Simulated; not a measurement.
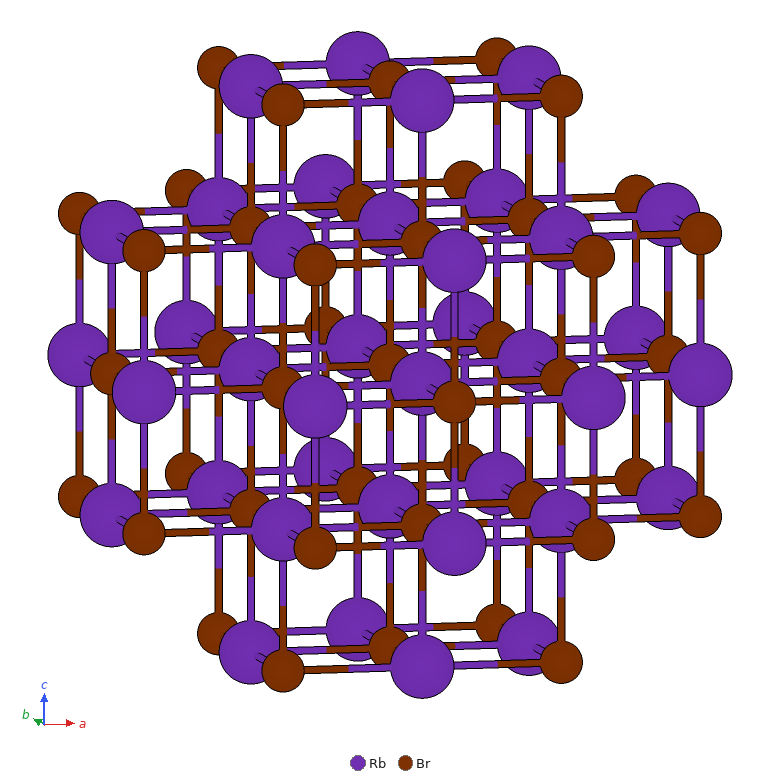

RbBr (space group Fm-3m, No. 225). Coordinates: coordinates from a relaxation with the program, DFT PBE, scalar-relativistic, plane waves, PAW.

Bonds are taken as Br–Rb below 3.9 Å. Simplification: prune 0- and 1-connected atoms, fold 2-connected ones into links.

What kind of net remains, and which atoms are its nodes?

Answer. A uninodal 6-connected, three-periodic net: Rb and Br are 6-connected nodes.

Which named net is it?

Answer. It is the pcu net, known from NaCl, ReO3 and the B-X framework of perovskite.

Is the net interpenetrated?

Answer. It is a single net, without interpenetration.

Give the first four terms of the coordination sequence (nodes one, two, three … edges away).

Answer. Rb and Br: 6, 18, 38, 66.

Give the point symbol of each node (shortest cycle at each angle).

Answer. Rb and Br: 4^12.6^3.

Time and hardware: the PBE cell relaxation behind this (2 atoms in its input) needed 2.8 s of wall time on one thread of Intel Xeon 6975P-C (Granite Rapids). The host was shared, so the time is rough. The program was a development build.
